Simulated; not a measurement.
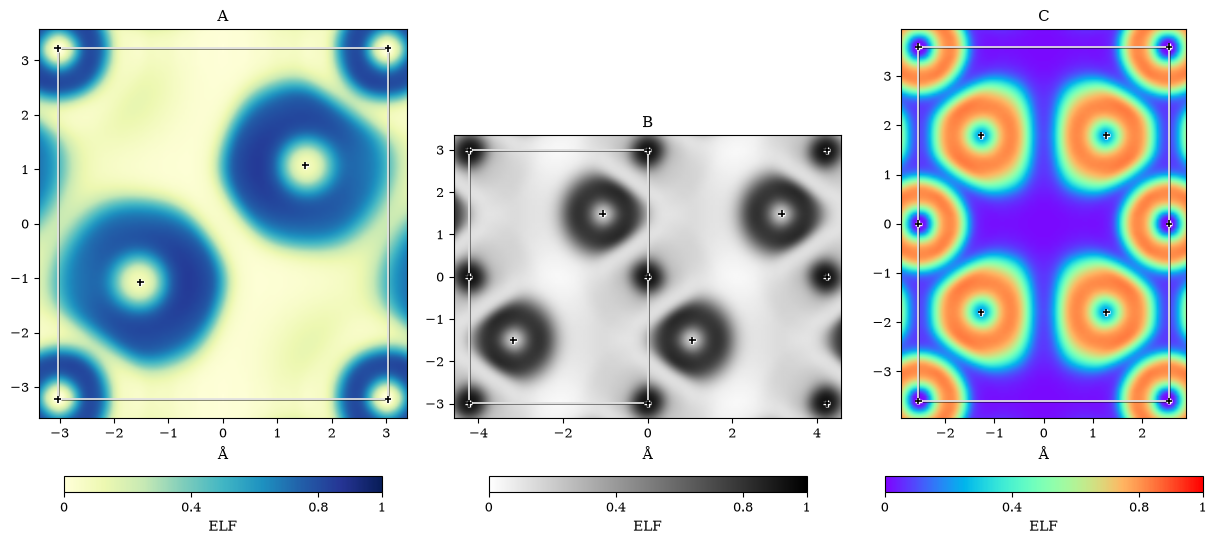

The electron localisation function of 3 systems, each on a plane through atoms (crosses mark nuclei in the plane).

Theory: Kohn-Sham DFT of a periodic cell, PBEsol, built-in PAW.

System 1: Cu₂O, the (110) plane of the conventional cell. Space group Pn-3m.

```xyz
6
Lattice="4.2314 0.0000 0.0000 0.0000 4.2314 0.0000 0.0000 0.0000 4.2314" Properties=species:S:1:pos:R:3 pbc="T T T"
Cu    3.1736    1.0579    3.1736
Cu    3.1736    3.1736    1.0579
Cu    1.0579    3.1736    3.1736
Cu    1.0579    1.0579    1.0579
O     2.1157    2.1157    2.1157
O     0.0000    0.0000    0.0000
```

System 2: ZrSe₂, the (110) plane of the conventional cell. Space group P-3m1; not relaxed (largest force 0.8 eV/Å); computed pressure about 4 GPa in this cell.

```
Zr Se
1.0
     3.72047    0.00000    0.00000
    -1.86023    3.22202    0.00000
     0.00000    0.00000    6.06560
Zr Se
1 2
Direct
  0.00000 0.00000 0.00000
  0.66667 0.33333 0.75000
  0.33333 0.66667 0.25000
```

System 3: ZrO₂, the (011) plane of the conventional cell. Space group Fm-3m; a cell that goes back to a database of computed crystals (as listed there, or changed since), not necessarily the ambient phase; computed pressure about −4 GPa in this cell.

```cif
data_structure
_symmetry_space_group_name_H-M 'P 1'
_symmetry_Int_Tables_number 1
_cell_length_a 5.0901
_cell_length_b 5.0901
_cell_length_c 5.0901
_cell_angle_alpha 90.000
_cell_angle_beta 90.000
_cell_angle_gamma 90.000
_cell_volume 131.88
loop_
_atom_site_label
_atom_site_type_symbol
_atom_site_fract_x
_atom_site_fract_y
_atom_site_fract_z
_atom_site_occupancy
Zr1 Zr 0.00000 0.00000 0.00000 1
Zr2 Zr 0.50000 0.50000 0.00000 1
Zr3 Zr 0.50000 0.00000 0.50000 1
Zr4 Zr 0.00000 0.50000 0.50000 1
O1 O 0.75000 0.25000 0.25000 1
O2 O 0.25000 0.75000 0.25000 1
O3 O 0.25000 0.25000 0.75000 1
O4 O 0.75000 0.75000 0.75000 1
O5 O 0.25000 0.25000 0.25000 1
O6 O 0.75000 0.75000 0.25000 1
O7 O 0.75000 0.25000 0.75000 1
O8 O 0.25000 0.75000 0.75000 1
```

Q: Match each panel to its system.

A: Panel A is system 2, ZrSe₂: the plane holds Zr and Se. Zr–Se (2.63 Å): the ELF is about 0.45 at the midpoint. Panel B is system 1, Cu₂O: the plane holds Cu and O. Cu–O (1.83 Å): the ELF peaks at about 0.85 in the valence shell of O, 0.6 Å from its nucleus, and is about 0.25 at the midpoint; no shared electron pair shows on this line. Panel C is system 3, ZrO₂: the plane holds Zr and O. Zr–O (2.20 Å): the ELF peaks at about 0.85 in the valence shell of O, 0.6 Å from its nucleus, and drops to about 0.20 between the two atoms (no localised pair shows between them).

Cost: 3 timed runs behind this (PBEsol single point; inputs of 3 to 6 atoms) took 1.2 to 7.2 s of wall time each, on one thread of Intel Xeon at 2.3 GHz. Launch command: `dft run input.yaml --threads 1 --pin off --max-ram 3584MiB --backend cpu --events-out ev --progress --plain --runs-dir out`. The hosts were shared, so the times are rough. The program was a development build.
